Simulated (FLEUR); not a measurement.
# Energy of Cu along an even scaling of the cell

System: Cu (1 atom in the cell).
Method: Kohn-Sham DFT of a periodic cell, PBEsol, all-electron, no spin polarisation (FLEUR MaX-R8.1 (later development tree)).

The 7 runs differ only in the geometry, by an even scaling of the cell at fixed fractional positions. The structure derives from a Materials Project entry.

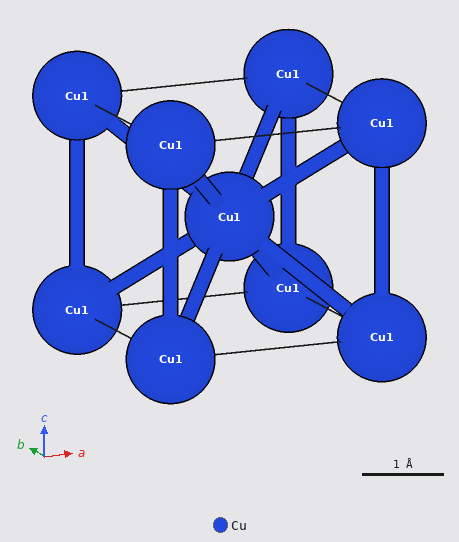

Figure 1. The structure of run 4 (ball-and-stick view of the cell 2 times as large as that of the calculation, set on its symmetry axes, seen slightly off an axis; atoms are numbered from 1 in the order of the input). An atom can appear more than once, as a periodic image.

**Input of run 4**
```
<?xml version="1.0" encoding="UTF-8" standalone="no"?>
<fleurInput fleurInputVersion="0.39">
   <comment>
      Cu                                                                                                  
   </comment>
   <calculationSetup>
      <cutoffs Kmax="4.64" Gmax="14.4" GmaxXC="14.4" numbands="0"/>
      <scfLoop itmax="60" minDistance="0.00001" maxIterBroyd="15" imix="Anderson" alpha="0.05" precondParam="0.0" spinf="2.0" sdNocoIR="T"/>
      <coreElectrons ctail="T" frcor="F" kcrel="0" coretail_lmax="0"/>
      <xcFunctional name="PBEs" relativisticCorrections="F"/>
      <magnetism jspins="1"/>
      <soc l_soc="F" theta="0.0" phi="0.0" spav="F"/>
      <expertModes spex="0" secvar="F"/>
      <geometryOptimization l_f="T" forcealpha="1.0" forcemix="BFGS" epsdisp="0.0005" epsforce="0.0002"/>
      <ldaU l_linMix="F" mixParam="0.05" spinf="1.0"/>
   </calculationSetup>
   <cell>
      <bzIntegration valenceElectrons="19.0" mode="hist" fermiSmearingEnergy="0.00183747">
         <kPointListSelection listName="default-1"/>
         <!-- k-points included here -->
         <xi:include xmlns:xi="http://www.w3.org/2001/XInclude" href="kpts.xml"> </xi:include>
      </bzIntegration>
      <!-- symmetry operations included here -->
      <xi:include xmlns:xi="http://www.w3.org/2001/XInclude" href="sym.xml"> </xi:include>
      <bulkLattice scale="1.0">
         <bravaisMatrix>
            <row-1>   -2.7264842292023674     2.7264842292023674     2.6004170656424486</row-1>
            <row-2>    2.7264842292023674    -2.7264842292023674     2.6004170656424486</row-2>
            <row-3>    2.7264842292023674     2.7264842292023674    -2.6004170656424486</row-3>
         </bravaisMatrix>
      </bulkLattice>
   </cell>
   <atomSpecies>
      <species name="Copper (Cu)" element="Cu" atomicNumber="29">
         <mtSphere radius="2.11" gridPoints="711" logIncrement="0.017"/>
         <atomicCutoffs lmax="9" lnonsphr="9"/>
         <electronConfig flipSpins="F">
            <coreConfig>(1s1/2) (2s1/2) (2p1/2) (2p3/2)</coreConfig>
            <valenceConfig>(3s1/2) (3p1/2) (3p3/2) (4s1/2) (3d3/2) (3d5/2)</valenceConfig>
            <stateOccupation state="(4s1/2)" spinUp="0.500000" spinDown="0.500000"/>
         </electronConfig>
         <energyParameters s="4" p="4" d="3" f="4"/>
         <lo type="SCLO" l="0" n="3" eDeriv="0"/>
         <lo type="SCLO" l="1" n="3" eDeriv="0"/>
         <lo type="SCLO" l="1" n="3" eDeriv="1"/>
         <lo type="SCLO" l="2" n="3" eDeriv="2"/>
         <lo type="SCLO" l="3" n="4" eDeriv="2"/>
      </species>
   </atomSpecies>
   <atomGroups>
      <atomGroup species="Copper (Cu)">
         <relPos label="                   1">.0000000000 .0000000000 .0000000000</relPos>
         <force calculate="T" relaxXYZ="TTT"/>
      </atomGroup>
   </atomGroups>
   <output dos="F" band="F" slice="F">
      <checks vchk="F" cdinf="F"/>
      <bandDOS minEnergy="-.5*Htr" maxEnergy="0.5*Htr" sigma="0.015" storeEVData="T"/>
      <vacuumDOS vacdos="F" integ="F" star="F" nstars="0" locx1="0.0" locy1="0.0" locx2="0.0" locy2="0.0" nstm="0" tworkf="0.0"/>
      <unfoldingBand unfoldBand="F" supercellX="1" supercellY="1" supercellZ="1"/>
      <plotting iplot="0" polar="F">
         <plot TwoD="T" vec1="  1.0  0.0  0.0" vec2="  0.0  1.0  0.0" vec3="  0.0  0.0  1.0" zero="  0.0  0.0  0.0" file="plot"/>
      </plotting>
      <chargeDensitySlicing numkpt="0" minEigenval="0.0" maxEigenval="0.0" nnne="0" pallst="F"/>
      <specialOutput eonly="F"/>
      <moessbauerParams electricFieldGradient="T" isomerShift="T" coreHyperfine="T" valenceHyperfine="T"/>
      <magneticCircularDichroism mcd="F" energyLo="-10.0" energyUp="0.0"/>
   </output>
  <!-- We include the file relax.xml here to enable relaxations (see documentation) -->
  <xi:include xmlns:xi="http://www.w3.org/2001/XInclude" href="relax.xml"> <xi:fallback/> </xi:include>
</fleurInput>
```

Command:
```bash
inpgen -f crystal.txt -profile fastHighL; fleur_MPI
```

Run 2 has the same physical settings and fractional positions; its lattice vectors (Å) are:
```
  -1.423294    1.423294    1.357483
   1.423294   -1.423294    1.357483
   1.423294    1.423294   -1.357483
```

**Results, with one run withheld**

```tsv
run	volume per atom (Å³)	free energy per atom, from the lowest run given (meV)
1	10.771	16.96
2	11.000	?
3	11.229	0.36
4	11.458	0.00
5	11.687	4.27
6	11.916	12.45
7	12.146	24.20
```

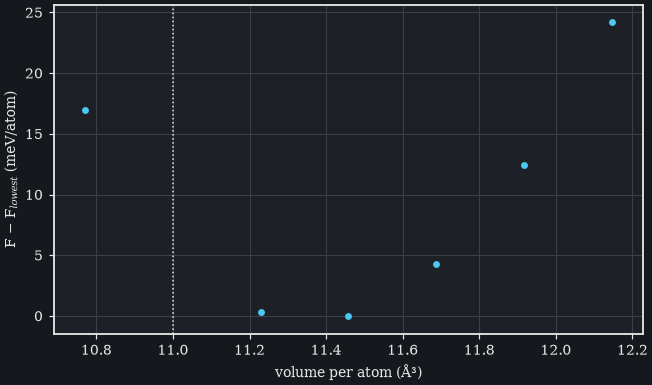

Figure 2. Free energy per atom of the runs given; the dotted line marks run 2.

What should run 2 give?

A cubic polynomial in V^(−2/3) (the Birch–Murnaghan form), fitted to the 6 runs given, misses them by at most 0.04 meV per atom. With x = V^(−2/3) − 0.19605 Å⁻², it reads F = 0.75635 − 1250.7 x + 3.3064e+05 x² + 1.0309e+06 x³ (meV per atom). At run 2 it gives 5.75 meV per atom, and the run itself gives 5.76. The fit has its minimum at 11.357 Å³ per atom, where V d²F/dV² gives 165 GPa. Cell shape and fractional positions are held, so this is the stiffness under even scaling; the relaxed bulk modulus wasn't computed.

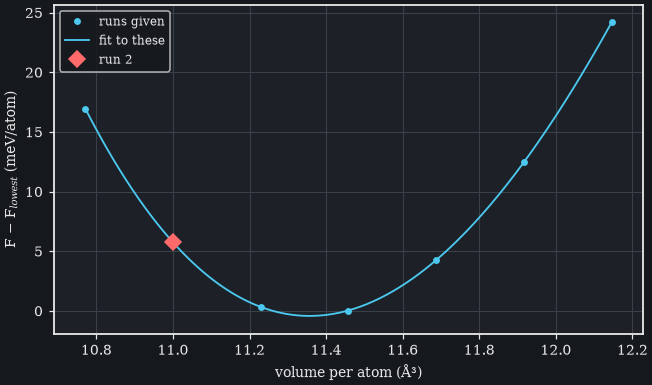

Figure 3. The fit and the withheld run.

**Output (run 2)**
```
Welcome to FLEUR        (www.flapw.de)
      MaX-Release 8.1          (www.max-centre.eu)

 ========== k-point set info ==========
 Selected k-point list: default-1
 k-point list type: mesh
 13 x 13 x 13
 Number of k points: 196

 ------------Calculation Setup---------------------------
 Number of MPI-tasks      :            1
 Number of PE/node        :            1
 Number of OMP-threads    :            1
 Most efficient MPI parallelization for:
           1           2           4           7          14          28          49          98         196
 Additional eigenvalue parallelization possible
 Number of basis functions:          172
 Approximate size of matrices (H+S) per k-point:         0.000 GB
 --------------------------------------------------------

 Iteration:     1   Distance:      39.76937575 me/bohr^3

 Iteration:     2   Distance:      29.81639522 me/bohr^3

 Iteration:     3   Distance:       8.36272672 me/bohr^3

 Iteration:     4   Distance:       7.19013505 me/bohr^3

 Iteration:     5   Distance:       1.28485312 me/bohr^3

 Iteration:     6   Distance:       0.83143836 me/bohr^3

 Iteration:     7   Distance:       0.30456464 me/bohr^3

 Iteration:     8   Distance:       0.10784378 me/bohr^3

 Iteration:     9   Distance:       0.00817837 me/bohr^3

 Iteration:    10   Distance:       0.00132773 me/bohr^3

 Iteration:    11   Distance:       0.00085959 me/bohr^3

 Iteration:    12   Distance:       0.00001934 me/bohr^3

 Iteration:    13   Distance:       0.00002636 me/bohr^3

 Iteration:    14   Distance:       0.00000042 me/bohr^3

 ********************************************************************
 Run finished successfully
 Stop message:
   all done
 ********************************************************************
```

Wall times: PBEsol equation of state (6 runs), 15 to 18 s each; PBEsol single point, 38 s. They ran on one thread of AMD EPYC 9R45 (Zen 5). Each time covers all that its run computed. The hosts were shared, so the times are rough.
